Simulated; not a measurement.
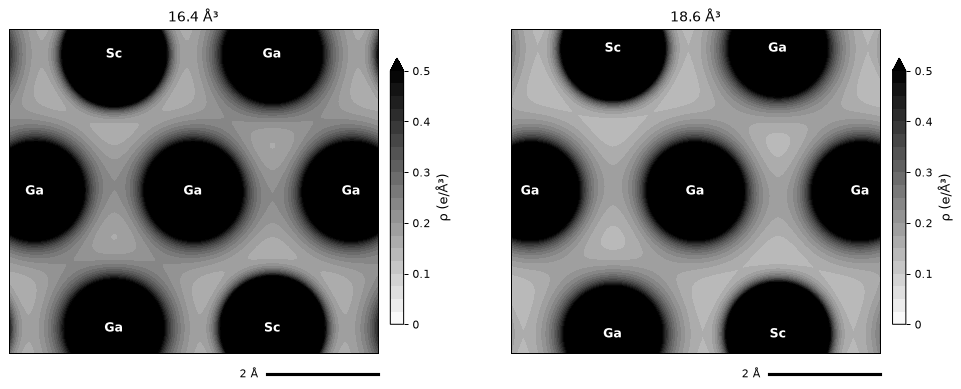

ScGa₃. The valence charge density (pseudo) of cells scaled evenly to different volumes (given per atom above each panel), on the (111) plane of each (indices in the axes of the cell below), at one length scale and on one colour scale.

The calculation used DFT r2SCAN, scalar-relativistic, plane waves, PAW.

In a PAW calculation such maps are meaningful between the atoms, not at the nuclei.

The largest cell:

```xyz
4
Lattice="4.2070 0.0000 0.0000 0.0000 4.2070 0.0000 0.0000 0.0000 4.2070" Properties=species:S:1:pos:R:3 pbc="T T T"
Sc    0.0000    0.0000    0.0000
Ga    0.0000    2.1035    2.1035
Ga    2.1035    0.0000    2.1035
Ga    2.1035    2.1035    0.0000
```

| volume (Å³/atom) | Ga–Ga contact in the plane (Å) | ρ at its midpoint (e/Å³) | pressure (GPa) | 
| --- | --- | --- | --- |
| 16.41 | 2.853 | 0.224 | 2.7 | 
| 16.92 | 2.882 | ? | ? | 
| 18.61 | 2.975 | 0.186 | −6.5 | 

> What values belong in the row with question marks?

Over the known rows ln ρ falls by 1.52 per Å of Ga–Ga distance (the line through the two), which gives 0.214 e/Å³ at 2.882 Å; the calculation gives 0.214 e/Å³. For the pressure, a straight line in volume between the neighbouring rows gives 0.6 GPa; the calculation gives 0.0, lower because pressure rises ever faster on compression.

Wall-clock times with 4 atoms in the input: r2SCAN single point (2 runs), 45 to 46 s each; r2SCAN cell relaxation, 2.5 min. They ran on one thread of Intel Xeon at 2.5 GHz (Skylake/Cascade Lake). The times give a sense of scale, and aren't a controlled comparison. The hosts were shared, and the program was a development build.
